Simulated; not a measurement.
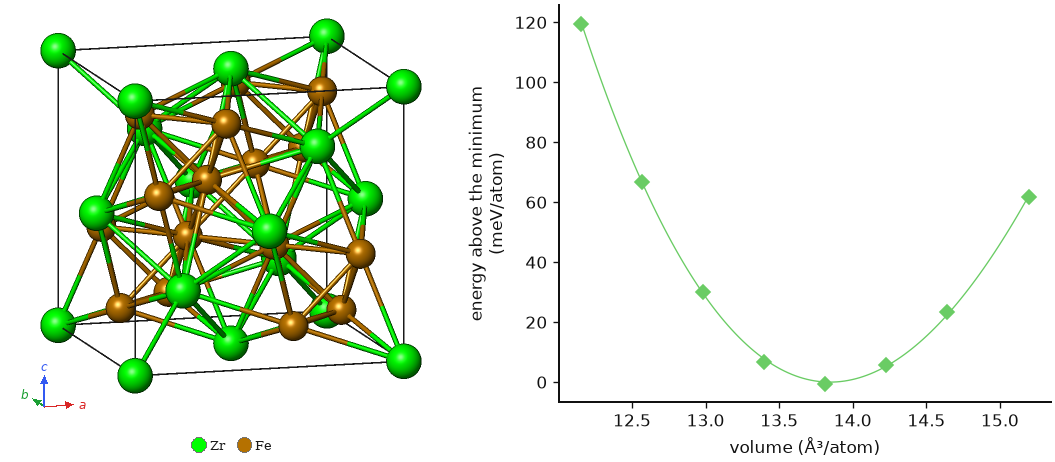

The figure shows the energy above the minimum against volume for ZrFe₂, space group Fd-3m (No. 227). The conventional cell is drawn beside the plot.

Structure:
```xyz
6
Lattice="0.0000 3.4605 3.4605 3.4605 0.0000 3.4605 3.4605 3.4605 0.0000" Properties=species:S:1:pos:R:3 pbc="T T T"
Zr    3.4605    3.4605    3.4605
Zr    5.1908    5.1908    5.1908
Fe    0.8651    0.8651    0.8651
Fe    0.8651    2.5954    2.5954
Fe    2.5954    2.5954    0.8651
Fe    2.5954    0.8651    2.5954
```

Computed with an electronic-structure code: third-order Birch-Murnaghan fit to density functional energies at scaled volumes of the given relaxed cell, shape and atoms relaxed at each volume (as far as symmetry leaves them free); energies count from the fitted minimum; plane waves with PAW datasets, Γ-centred k mesh. Level: PBEsol, collinear spin. The state reached is ferromagnetic.

- wave cutoff: 420 eV
- k mesh: 10×10×10
- occupations: Gaussian
- smearing width: 0.1 eV

From this curve and the settings, what does the calculation give for the pressure and largest moment at the same points?

The pressure falls from 25.10 GPa at volume 12.156 Å³/atom to −13.24 GPa at 15.195 Å³/atom, and changes sign near 13.82 Å³/atom. The largest moment rises from 0.89 μB at volume 12.156 Å³/atom to 2.00 μB at 15.195 Å³/atom.

```csv
volume (Å³/atom),pressure (GPa),largest moment (μB)
12.156,25.10,0.89
12.571,16.77,1.10
12.985,11.54,1.48
13.399,5.66,1.64
13.814,0.03,1.73
14.228,-4.77,1.82
14.643,-8.84,1.90
15.195,-13.24,2.00
```

Limits of the calculation: poor fit; pressure derivative unusual.

Wall time of the runs with 6 atoms in the input, where recorded: PBEsol single point (7 runs), 81 to 97 s each; PBEsol cell relaxation, 4 min. They ran on one thread of Arm Neoverse N1. Launch command: `dft run input.yaml --threads 1 --pin off --max-ram 2560MiB --backend cpu --events-out ev --progress --plain --runs-dir out`. This isn't a like-for-like benchmark. The hosts were shared, and the program was a development build.
